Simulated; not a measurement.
Consider TiO$_{2}$.

```cif
data_structure
_symmetry_space_group_name_H-M 'P 1'
_symmetry_Int_Tables_number 1
_cell_length_a 5.9463
_cell_length_b 6.5747
_cell_length_c 6.5748
_cell_angle_alpha 90.000
_cell_angle_beta 90.000
_cell_angle_gamma 90.000
_cell_volume 257.05
loop_
_atom_site_label
_atom_site_type_symbol
_atom_site_fract_x
_atom_site_fract_y
_atom_site_fract_z
_atom_site_occupancy
Ti1 Ti 0.25000 0.75000 0.25000 1
Ti2 Ti 0.75000 0.25000 0.75000 1
Ti3 Ti 0.25000 0.25000 0.75000 1
Ti4 Ti 0.75000 0.75000 0.25000 1
Ti5 Ti 0.00000 0.25000 0.24524 1
Ti6 Ti 0.50000 0.75000 0.74524 1
Ti7 Ti 0.50000 0.25000 0.25476 1
Ti8 Ti 0.00000 0.75000 0.75476 1
O1 O 0.25015 0.25000 0.44508 1
O2 O 0.75015 0.75000 0.94508 1
O3 O 0.74985 0.25000 0.44508 1
O4 O 0.24985 0.75000 0.94508 1
O5 O 0.00000 0.05490 0.74962 1
O6 O 0.50000 0.55490 0.24962 1
O7 O 0.00000 0.44510 0.74962 1
O8 O 0.50000 0.94510 0.24962 1
O9 O 0.00000 0.55490 0.25038 1
O10 O 0.50000 0.05490 0.75038 1
O11 O 0.75015 0.25000 0.05492 1
O12 O 0.25015 0.75000 0.55492 1
O13 O 0.00000 0.94510 0.25038 1
O14 O 0.50000 0.44510 0.75038 1
O15 O 0.24985 0.25000 0.05492 1
O16 O 0.74985 0.75000 0.55492 1
```

Space group Imma; a cell that goes back to a database of computed crystals (as listed there, or changed since), not necessarily the ambient phase.

All numbers below come from Kohn-Sham DFT of a periodic cell, PBE, built-in PAW.

Q: What can the converged valence pseudo-density and electron localisation function tell about the bonding?

A: Ti–O (1.96 Å): ρ at the midpoint is about 0.7 e/Å³; the ELF peaks at about 0.80 in the valence shell of O, 0.6 Å from its nucleus, and is about 0.20 at the midpoint: no shared electron pair shows on this line.
Ti–O (1.96 Å): the density is about 0.7 e/Å³ at the midpoint; the ELF peaks at about 0.80 in the valence shell of O, 0.6 Å from its nucleus, and is about 0.20 at the midpoint: no localised pair shows between them.

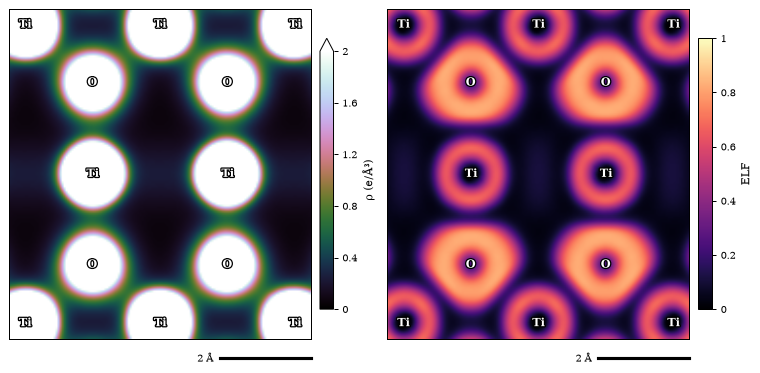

Computed valence pseudo-density and electron localisation function on the (001) plane of the conventional cell, in this order. 

Run time: the PBE single point behind this (12 atoms in its input) took 9.2 s of wall time on 4 threads of Arm Neoverse V1, with a peak memory of 0.66 GiB. The command was `dft run input.yaml --threads 4 --pin off --max-ram 11264MiB --backend cpu --events-out ev --progress --plain --runs-dir out`. The host was shared, and the program was a development build.
